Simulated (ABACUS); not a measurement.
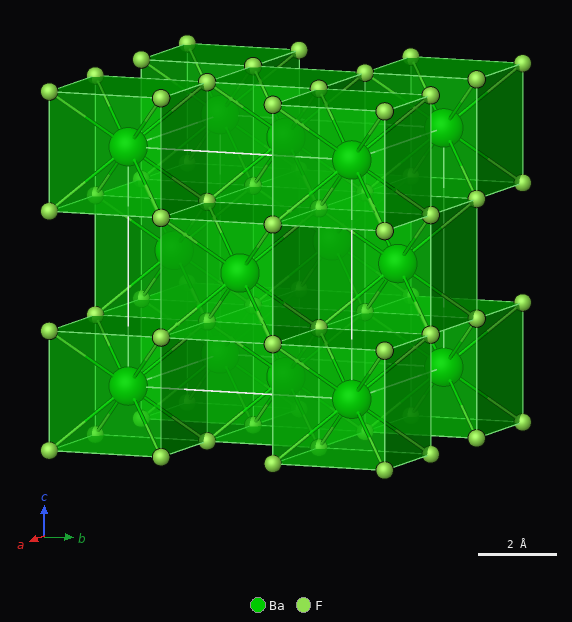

Fig. 1: The structure as given in the input (polyhedral view of the cell 4 times as large as that of the calculation, set on its symmetry axes, seen slightly off an axis; polyhedra are completed across the faces of the cell).

Run report: BaF₂, band-structure run (part 1 of 2)

The run: band-structure run of BaF₂ (Fm-3m, 3 atoms in the cell). Method and program: Kohn-Sham DFT of a periodic cell, PBEsol, PseudoDojo NC SR 0.5 PBE standard, no spin polarisation (ABACUS 3.10.1).

The structure derives from an entry of the Crystallography Open Database. It belongs to a series of runs on one base structure; here: bands on the converged density.

Output:
```
ABACUS v3.10.1

               Atomic-orbital Based Ab-initio Computation at UStc

 ------------------------------------------------------------------------------------

 READING GENERAL INFORMATION
                           global_out_dir = OUT.BaF2/
                           global_in_card = INPUT
                               pseudo_dir = ./
                              orbital_dir =
                                    DSIZE = 4
                                    GSIZE = 1

 READING UNITCELL INFORMATION
                                    ntype = 2
                  lattice constant (Bohr) = 1.88973
              lattice constant (Angstrom) = 1

 READING ATOM TYPE 1
                               atom label = Ba
                      L=0, number of zeta = 1
                      L=1, number of zeta = 1
                      L=2, number of zeta = 1
             number of atom for this type = 1

 READING ATOM TYPE 2
                               atom label = F
                      L=0, number of zeta = 1
                      L=1, number of zeta = 1
                      L=2, number of zeta = 1
             number of atom for this type = 2

                        TOTAL ATOM NUMBER = 3
DIRECT COORDINATES
    atom                   x                   y                   z     mag                  vx                  vy                  vz
taud_Ba1            0.0000000000        0.0000000000        0.0000000000  0.0000        0.0000000000        0.0000000000        0.0000000000
taud_F1            0.2500000000        0.2500000000        0.2500000000  0.0000        0.0000000000        0.0000000000        0.0000000000
taud_F2            0.7500000000        0.7500000000        0.7500000000  0.0000        0.0000000000        0.0000000000        0.0000000000

                          Volume (Bohr^3) = 402.099
                             Volume (A^3) = 59.5848

 Lattice vectors: (Cartesian coordinate: in unit of a_0)
             -3.10005                  +0            +3.10005
                   +0            +3.10005            +3.10005
             -3.10005            +3.10005                  +0
 Reciprocal vectors: (Cartesian coordinate: in unit of 2 pi/a_0)
            -0.161288           -0.161288           +0.161288
            +0.161288           +0.161288           +0.161288
            -0.161288           +0.161288           -0.161288
 The esolver type has been set to : ksdft_pw

                PAO radial cut off (Bohr) = 10

 Read in pseudopotential file is Ba.upf
                     pseudopotential type = NC
          exchange-correlation functional = PBE
                 nonlocal core correction = 1
                        valence electrons = 10
                                     lmax = 3
                           number of zeta = 3
                     number of projectors = 8
                           L of projector = 0
                           L of projector = 0
                           L of projector = 1
                           L of projector = 1
                           L of projector = 2
                           L of projector = 2
                           L of projector = 3
                           L of projector = 3
 XC functional updated to : pbesol
          exchange-correlation functional = PBESOL
                PAO radial cut off (Bohr) = 10

 Read in pseudopotential file is F.upf
                     pseudopotential type = NC
          exchange-correlation functional = PBE
                 nonlocal core correction = 1
                        valence electrons = 7
                                     lmax = 2
                           number of zeta = 2
                     number of projectors = 5
                           L of projector = 0
                           L of projector = 0
                           L of projector = 1
                           L of projector = 1
                           L of projector = 2
 XC functional updated to : pbesol
          exchange-correlation functional = PBESOL
     initial pseudo atomic orbital number = 13

 SETUP THE ELECTRONS NUMBER
            electron number of element Ba = 10
      total electron number of element Ba = 10
             electron number of element F = 7
       total electron number of element F = 14
            AUTOSET number of electrons:  = 24
                           occupied bands = 12
                                   NBANDS = 22
                                   NLOCAL = 27

%%%%%%%%%%%%%%%%%%%%%%%%%%%%%%%%%%%%%%%%%%%%%%%%%%%%%%%%%%%%%%%%%%%%%%%%%%%%%%%%%%%%%%%%%%%%%%%%%%%%%%%%%%
 Warning: the number of valence electrons in pseudopotential > 2 for Ba: [Xe] 6s2
 Pseudopotentials with additional electrons can yield (more) accurate outcomes, but may be less efficient.
 If you're confident that your chosen pseudopotential is appropriate, you can safely ignore this warning.
%%%%%%%%%%%%%%%%%%%%%%%%%%%%%%%%%%%%%%%%%%%%%%%%%%%%%%%%%%%%%%%%%%%%%%%%%%%%%%%%%%%%%%%%%%%%%%%%%%%%%%%%%%

 SETUP THE PLANE WAVE BASIS
 energy cutoff for charge/potential (unit:Ry) = 336
            fft grid for charge/potential = [ 50, 50, 50 ]
                        fft grid division = [ 1, 1, 1 ]
        big fft grid for charge/potential = [ 50, 50, 50 ]
                                     nbxx = 125000
                                     nrxx = 125000

 SETUP PLANE WAVES FOR CHARGE/POTENTIAL
                    number of plane waves = 41703
                         number of sticks = 1585

 PARALLEL PW FOR CHARGE/POTENTIAL
     PROC   COLUMNS(POT)             PW
        1           1585          41703
 --------------- sum -------------------
        1           1585          41703
                            number of |g| = 392
                                  max |g| = 30.384
                                  min |g| = 0

----------- Double Check Mixing Parameters Begin ------------
mixing_type: broyden
mixing_beta: 0.7
mixing_gg0: 1
mixing_gg0_min: 0.1
mixing_ndim: 8
----------- Double Check Mixing Parameters End ------------

 SETUP K-POINTS
                                    nspin = 1
                                   nkstot = 102
K-POINTS DIRECT COORDINATES
 KPOINTS    DIRECT_X    DIRECT_Y    DIRECT_Z  WEIGHT
       1  0.00000000  0.00000000  0.00000000  1.0000
       2  0.05000000  0.00000000  0.05000000  1.0000
       3  0.10000000  0.00000000  0.10000000  1.0000
       4  0.15000000  0.00000000  0.15000000  1.0000
       5  0.20000000  0.00000000  0.20000000  1.0000
       6  0.25000000  0.00000000  0.25000000  1.0000
       7  0.30000000  0.00000000  0.30000000  1.0000
       8  0.35000000  0.00000000  0.35000000  1.0000
       9  0.40000000  0.00000000  0.40000000  1.0000
      10  0.45000000  0.00000000  0.45000000  1.0000
      11  0.50000000  0.00000000  0.50000000  1.0000
      12  0.50000000  0.02500000  0.52500000  1.0000
      13  0.50000000  0.05000000  0.55000000  1.0000
      14  0.50000000  0.07500000  0.57500000  1.0000
      15  0.50000000  0.10000000  0.60000000  1.0000
      16  0.50000000  0.12500000  0.62500000  1.0000
      17  0.50000000  0.15000000  0.65000000  1.0000
      18  0.50000000  0.17500000  0.67500000  1.0000
      19  0.50000000  0.20000000  0.70000000  1.0000
      20  0.50000000  0.22500000  0.72500000  1.0000
      21  0.50000000  0.25000000  0.75000000  1.0000
      22  0.48750000  0.26250000  0.75000000  1.0000
      23  0.47500000  0.27500000  0.75000000  1.0000
      24  0.46250000  0.28750000  0.75000000  1.0000
      25  0.45000000  0.30000000  0.75000000  1.0000
      26  0.43750000  0.31250000  0.75000000  1.0000
      27  0.42500000  0.32500000  0.75000000  1.0000
      28  0.41250000  0.33750000  0.75000000  1.0000
      29  0.40000000  0.35000000  0.75000000  1.0000
      30  0.38750000  0.36250000  0.75000000  1.0000
[... 72 further k points ...]

           k-point number in this process = 26
       minimum distributed K point number = 25

[... K-POINTS CARTESIAN COORDINATES: 26 rows ...]

[... K-POINTS DIRECT COORDINATES: 26 rows ...]

 SETUP PLANE WAVES FOR WAVE FUNCTIONS
     energy cutoff for wavefunc (unit:Ry) = 84
              fft grid for wave functions = [ 50, 50, 50 ]
                    number of plane waves = 6303
                         number of sticks = 451

 PARALLEL PW FOR WAVE FUNCTIONS
     PROC   COLUMNS(POT)             PW
        1            451           6303
 --------------- sum -------------------
        1            451           6303

 SETUP NONLOCAL PSEUDOPOTENTIALS IN PLANE WAVE BASIS
 Ba non-local projectors:
 projector 1 L=0
 projector 2 L=0
 projector 3 L=1
 projector 4 L=1
 projector 5 L=2
 projector 6 L=2
 projector 7 L=3
 projector 8 L=3
 F non-local projectors:
 projector 1 L=0
 projector 2 L=0
 projector 3 L=1
 projector 4 L=1
 projector 5 L=2
      TOTAL NUMBER OF NONLOCAL PROJECTORS = 58

 Init Non-Local PseudoPotential table :
 Init Non-Local-Pseudopotential done.

                                     npwx = 5248

 Make real space PAO into reciprocal space.
       max mesh points in Pseudopotential = 1001
     dq(describe PAO in reciprocal space) = 0.01
                                    max q = 1104

 number of pseudo atomic orbitals for Ba is 3
WARNING: norm of atomic wavefunction # 3 of atomic type Ba is 0.995853, renormalized

 number of pseudo atomic orbitals for F is 2

 -------------------------------------------
 NONSELF-CONSISTENT
 -------------------------------------------
                                 init_chg = file
 try to read charge from file
 Read in the charge density: OUT.BaF2//BaF2-CHARGE-DENSITY.restart

 PW ALGORITHM --------------- ION=   1  ELEC=   1--------------------------------

 k(1/102) Iter steps (avg)=14 threshold=1e-07
 k(2/102) Iter steps (avg)=32 threshold=1e-07
 k(3/102) Iter steps (avg)=22 threshold=1e-07
 k(4/102) Iter steps (avg)=24 threshold=1e-07

 k(5/102) Iter steps (avg)=23 threshold=1e-07
 k(6/102) Iter steps (avg)=21 threshold=1e-07
 k(7/102) Iter steps (avg)=21 threshold=1e-07
 k(8/102) Iter steps (avg)=29 threshold=1e-07
 k(9/102) Iter steps (avg)=26 threshold=1e-07

 k(10/102) Iter steps (avg)=25 threshold=1e-07
 k(11/102) Iter steps (avg)=23 threshold=1e-07
 k(12/102) Iter steps (avg)=27 threshold=1e-07
 k(13/102) Iter steps (avg)=26 threshold=1e-07
 k(14/102) Iter steps (avg)=29 threshold=1e-07

 k(15/102) Iter steps (avg)=30 threshold=1e-07
 k(16/102) Iter steps (avg)=28 threshold=1e-07
 k(17/102) Iter steps (avg)=29 threshold=1e-07
 k(18/102) Iter steps (avg)=31 threshold=1e-07
 k(19/102) Iter steps (avg)=30 threshold=1e-07
 k(20/102) Iter steps (avg)=23 threshold=1e-07
 k(21/102) Iter steps (avg)=21 threshold=1e-07
 k(22/102) Iter steps (avg)=29 threshold=1e-07
 k(23/102) Iter steps (avg)=30 threshold=1e-07
 k(24/102) Iter steps (avg)=30 threshold=1e-07
 k(25/102) Iter steps (avg)=29 threshold=1e-07
 k(26/102) Iter steps (avg)=28 threshold=1e-07
[... levels at 26 k points of this process ...]
```

Hardware: the ABACUS run behind this (3 atoms in its input, one SCF iteration) on 4 MPI ranks of AMD EPYC 9R45 (Zen 5). Command: `OMP_NUM_THREADS=1 mpirun -np 4 abacus > log`.
